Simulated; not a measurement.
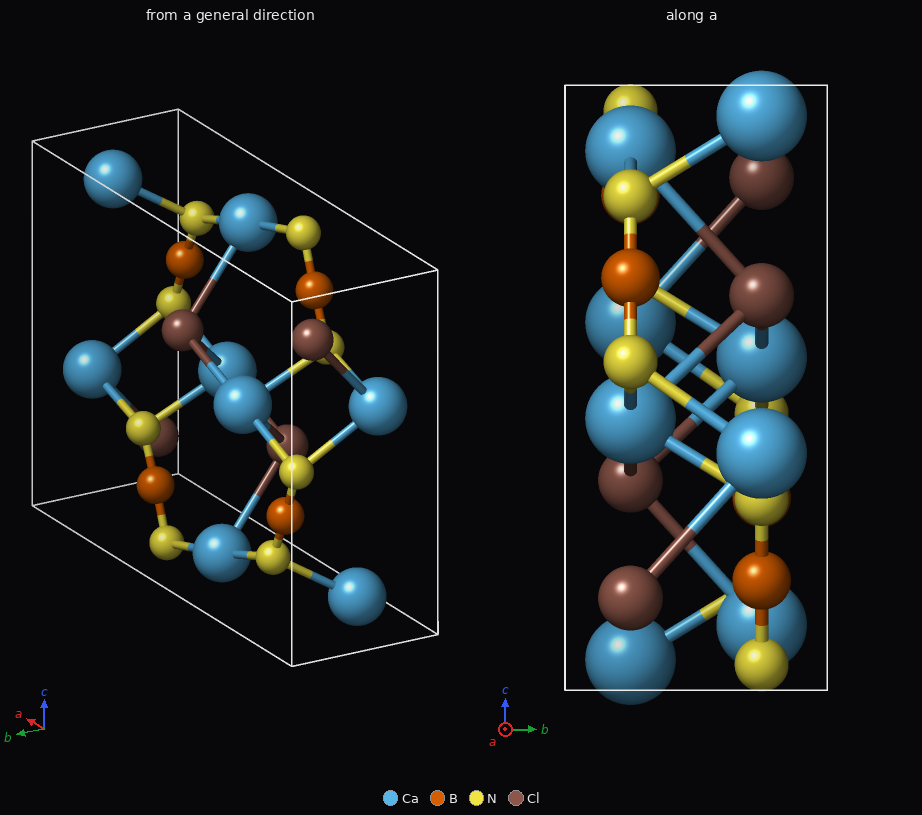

Shown here is a ball-and-stick view of the crystal, taken from a general direction and along the a axis. The edges of the conventional unit cell are marked.

Contacts drawn as bonds: B–N up to 1.80 Å, Ca–Cl up to 3.61 Å, Ca–N up to 3.01 Å (cut-off distances).

What is the formula unit?

Ca2BN2Cl. The cell holds 8 Ca, 4 B, 8 N, 4 Cl, counting shared atoms by their share.

What are the crystal system and the lattice centring?

Primitive orthorhombic.

Give the coordination environment of B.

Each B has two N in a linear arrangement.

How do the bonded atoms link up through the crystal?

With all bonds counted the structure is a three-dimensional framework. Leaving out the bonds to Ca, what remains is separate BN2 groups.

The structure was taken from a structure listed in the Materials Project. Earlier steps of the study may have refined or changed the cell and positions. It went into a calculation with the program.

Run time: the run behind this (24 atoms in its input) took 41 s of wall time on one thread of Intel Xeon 6975P-C (Granite Rapids). The host was shared with other jobs. The program was a development build.
